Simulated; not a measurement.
# ZnCu₂SnSe₄: what the fields show

```
Zn Cu Sn Se
1.0
     5.65946    0.00000    0.00000
     0.00000    5.65946    0.00000
     0.00000    0.00000   11.31197
Zn Cu Sn Se
2 4 2 8
Direct
  0.00000 0.50000 0.25000
  0.50000 0.00000 0.75000
  0.50000 0.00000 0.25000
  0.00000 0.50000 0.75000
  0.00000 0.00000 0.00000
  0.50000 0.50000 0.50000
  0.00000 0.00000 0.50000
  0.50000 0.50000 0.00000
  0.27079 0.26078 0.36929
  0.77079 0.76078 0.86929
  0.22921 0.23922 0.86929
  0.72921 0.73922 0.36929
  0.23922 0.77079 0.13071
  0.73922 0.27079 0.63071
  0.76078 0.22921 0.13071
  0.26078 0.72921 0.63071
```

Space group I-4; a cell that goes back to a database of computed crystals (as listed there, or changed since), not necessarily the ambient phase; computed without spin polarisation.

These are results of DFT PBEsol, scalar-relativistic, plane waves, PAW, not measurements.

The density is the valence pseudo-density of a PAW calculation; it isn't the true density close to the nuclei.

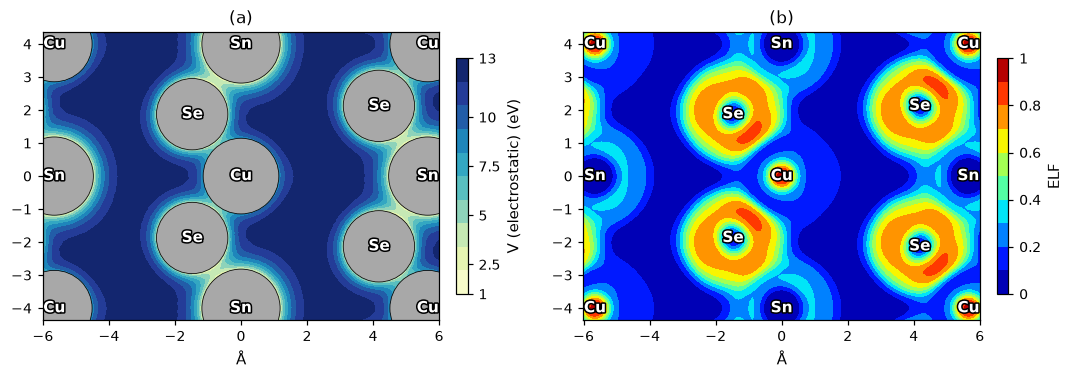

Figure 1. (a) electrostatic potential (local pseudopotential plus Hartree) felt by an electron; (b) ELF on the (11̄0) plane of the conventional cell. Grey discs cover the atomic cores in the potential map.

Describe what can be read from this map.

- Atoms in the plane: Cu, Sn and Se.
- Cu–Se (2.39 Å): the ELF is about 0.50 at the midpoint.
- Sn–Se (2.59 Å): the ELF is about 0.60 at the midpoint.
- The features right at Cu lie inside the PAW spheres, where the map follows smoothed inner orbitals and isn't to be read closely.
- Outside the cores the potential energy rises away from the atoms and is highest about 2.3 Å from the nearest atoms; its zero is arbitrary.

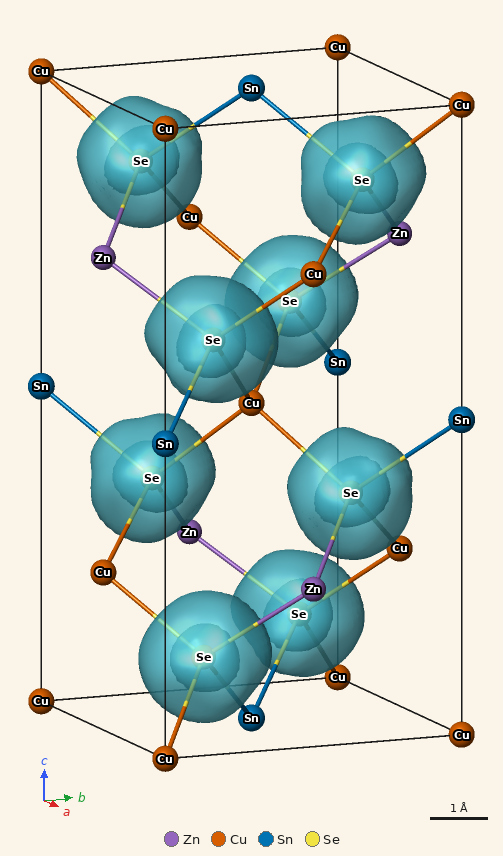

Figure 2. Isosurface of the electron localisation function at 0.7 (cyan), seen slightly off an axis. Core shells and regions of very low density are left out. Sticks mark near contacts.

What do the ELF domains correspond to?

At this value the surface marks out eight regions wrapped around Se (the valence shell of each), counted in one cell of 16 atoms. Any copies at cell faces, edges or corners count once.


Cu–Se (2.38 Å): the ELF is about 0.45 at the midpoint. Zn–Se (2.45 Å): the ELF is about 0.60 at the midpoint.

Does the calculation make it a metal, or give it a gap?

It has no gap at the Fermi level in this calculation; for some compounds with open d or f shells that is a failure of the functional, or of the magnetic order tried, and not a property.

Time and hardware: a run of the PBEsol cell relaxation behind this (8 atoms in its input) took 90 s of wall time on 8 threads of Intel Xeon 6975P-C (Granite Rapids), with a peak memory of 2 GiB. The command was `dft run input.yaml --threads 8 --pin off --max-ram 22528MiB --backend cpu --events-out ev --progress --plain --runs-dir out`. The host was shared with other jobs. The program was a development build.
